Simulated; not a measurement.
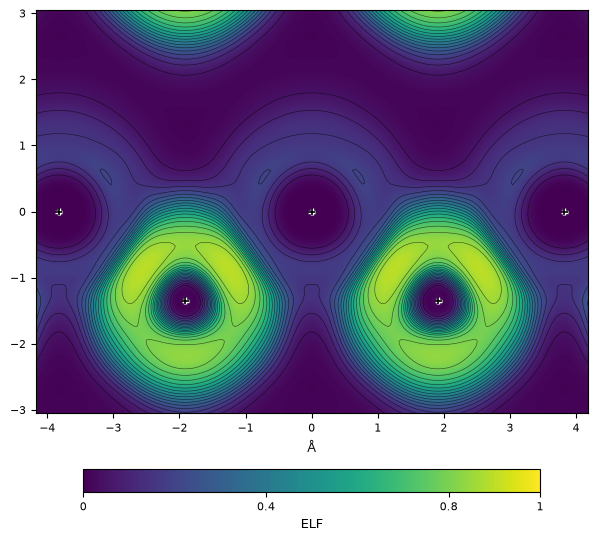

The ELF on a plane through atoms (crosses mark nuclei in the plane).

These are results of DFT PBE, scalar-relativistic, plane waves, PAW, not measurements.

Candidates:
A. GaP (slab), a = 3.90 Å, b = 3.90 Å, c = 24.75 Å, α = 90.00°, β = 90.00°, γ = 120.00°. 
B. ZnS, a = 7.65 Å, b = 7.65 Å, c = 5.41 Å, α = 90.00°, β = 90.00°, γ = 90.00°. Space group Cmm2; changed on purpose from its base cell (atom 5 (S) moved +0.133 A along Cartesian [0 1 0]); not relaxed (largest force 1.2 eV/Å).

Which candidate gave the map?

Candidate B: ZnS on the (100) plane of the conventional cell, which holds Zn and S. Zn–S (2.34 Å): the ELF peaks at about 0.90 in the valence shell of S, 0.8 Å from its nucleus, and is about 0.55 at the midpoint.

Of two timed runs behind this (inputs of 2 to 8 atoms), the shorter took 25 s of wall time and the longer 31 s, on 2 to 4 threads of Arm Neoverse V2 or Intel Xeon 6975P-C (Granite Rapids). The hosts were shared, and the program was a development build.
